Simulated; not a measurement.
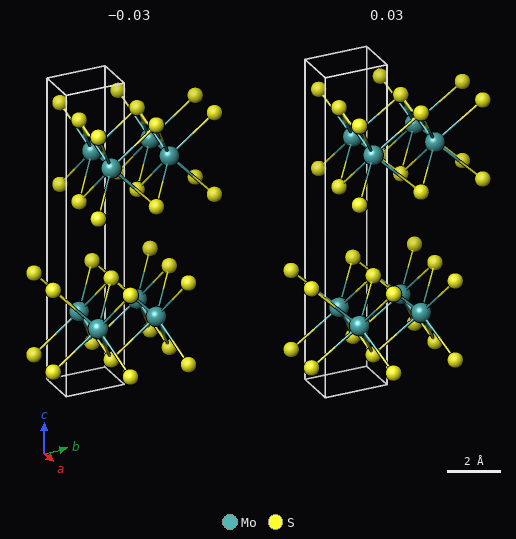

Crystalline MoS$_{2}$ (set up in P-3m1), under equal strain along all axes (cell held, atoms relaxed), with energies (extrapolated to zero smearing) counted from the relaxed crystal, which is the row at zero. The picture shows the first and the last member. Style: ball-and-stick. Shown: the cell of the calculation, repeated 2 × 2 × 1 with one cell outlined, slightly off an axis.

Computed with an electronic-structure code: DFT PBE+D3(BJ), scalar-relativistic, plane waves, PAW. (plane-wave cutoff 420 eV; k-point mesh 12 × 12 × 4; occupations gaussian; smearing width 0.02 eV; no spin polarisation; atoms relaxed in a fixed cell; force threshold 0.008 eV/Å)

| strain | energy (meV/atom) | a (Å) | c (Å) | band gap (eV) |
| --- | --- | --- | --- | --- |
| −0.03 | 36.20 | 3.055 | 11.731 | 0.55 |
| −0.02 | 15.52 | 3.086 | 11.852 | 0.64 |
| −0.01 | ? | ? | ? | ? |
| 0.0 | 0.00 | 3.149 | 12.094 | 0.77 |
| 0.01 | 3.58 | 3.181 | 12.215 | 0.82 |
| 0.02 | 13.80 | 3.212 | 12.336 | 0.78 |
| 0.03 | 30.10 | 3.244 | 12.456 | 0.64 |

Question: Estimate the missing row from the others, and compare with the calculation.

Answer: A parabola through three neighbouring rows (−0.03, −0.02, 0.0) gives, with Lagrange weights, (−0.3333)(36.20) + (1.0000)(15.52) + (0.3333)(0.00) = 3.45 meV/atom. The calculation gives 3.73 meV/atom (a = 3.118 Å, c = 11.973 Å). The estimate is 0.28 meV/atom too low. For the gap a parabola through the rows −0.03, −0.02, 0.0 gives 0.71 eV, and the calculation 0.71 eV (semilocal gaps, lower than measured ones as a rule). From the first member to the last: Mo–Mo 3.055 → 3.244 Å, Mo–S 2.375 → 2.424 Å.

The whole series:

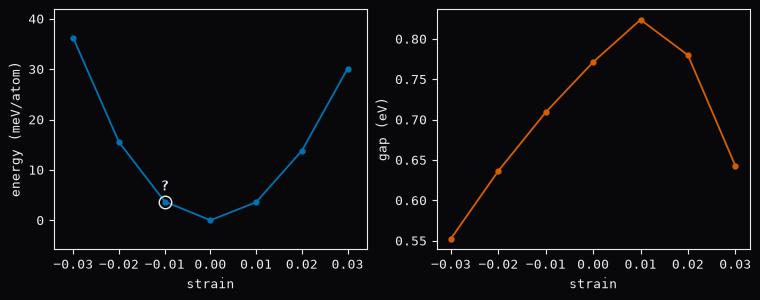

Wall-clock times with 6 atoms in the input, where recorded: PBE+D3(BJ) single point, 9.6 s; PBE+D3(BJ) relaxation (6 runs), 35 to 54 s each. They ran on one thread of Arm Neoverse V2. Launch command: `dft run input.yaml --threads 1 --pin off --max-ram 2560MiB --backend cpu --events-out ev --progress --plain --runs-dir out`. This isn't a like-for-like benchmark. The hosts were shared, and the program was a development build.
